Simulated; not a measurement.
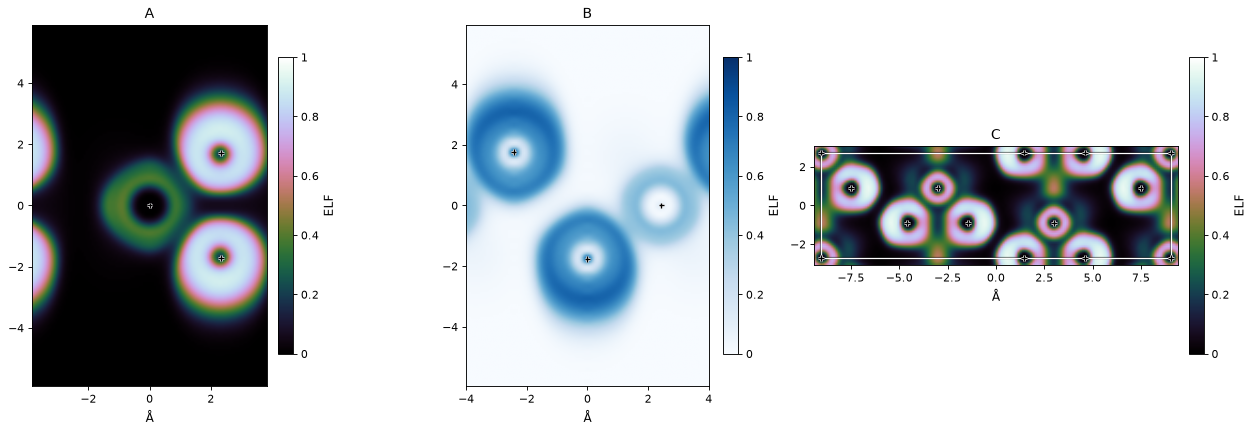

The ELF of 3 systems, each on a plane through atoms (crosses mark nuclei in the plane).

The calculation used DFT PBE+D3(BJ), scalar-relativistic, plane waves, PAW.

System 1: GeI₂ (slab), the (110) plane of the calculation cell, a cut from vacuum to vacuum. 

```
CELL_PARAMETERS angstrom
4.21771 0.00000 0.00000
-2.10885 3.65264 0.00000
0.00000 0.00000 33.03586
ATOMIC_POSITIONS crystal
I 0.66667 0.33333 0.44671
Ge 0.00000 0.00000 0.50000
I 0.33333 0.66667 0.55329
```

System 2: SnCl₂ (slab), the (110) plane of the calculation cell, a cut from vacuum to vacuum. 

```xyz
3
Lattice="4.0339 0.0000 0.0000 -2.0170 3.4935 0.0000 0.0000 0.0000 32.0000" Properties=species:S:1:pos:R:3 pbc="T T T"
Sn    0.0000    0.0000   16.0000
Cl    0.0000    2.3290   17.7078
Cl    0.0000    2.3290   14.2922
```

System 3: WS₂, the (110) plane of the conventional cell. Space group R3m.

Match each panel to its system.

Panel A is system 2, SnCl₂: the plane holds Sn and Cl. Sn–Cl (2.89 Å): the ELF peaks at about 0.85 in the valence shell of Cl, 0.8 Å from its nucleus, and drops to about 0.25 between the two atoms: no shared electron pair shows on this line. Panel B is system 1, GeI₂: the plane holds I and Ge. Ge–I (3.00 Å): the ELF is about 0.50 at the midpoint and 0.40 at its lowest between the atoms. Panel C is system 3, WS₂: the plane holds W and S. W–S (2.41 Å): the ELF peaks at about 0.85 in the valence shell of S, 0.8 Å from its nucleus, and is about 0.50 at the midpoint.

Of two of the runs behind this (PBE+D3(BJ) cell relaxation; inputs of 3 atoms), the shorter took 21 s of wall time and the longer 60 s, on one thread (processor not recorded). Launch command of the longer: `dft run input.yaml --threads 1 --pin off --max-ram 3072MiB --backend cpu --events-out ev --progress --plain --runs-dir out`. The program was a development build.
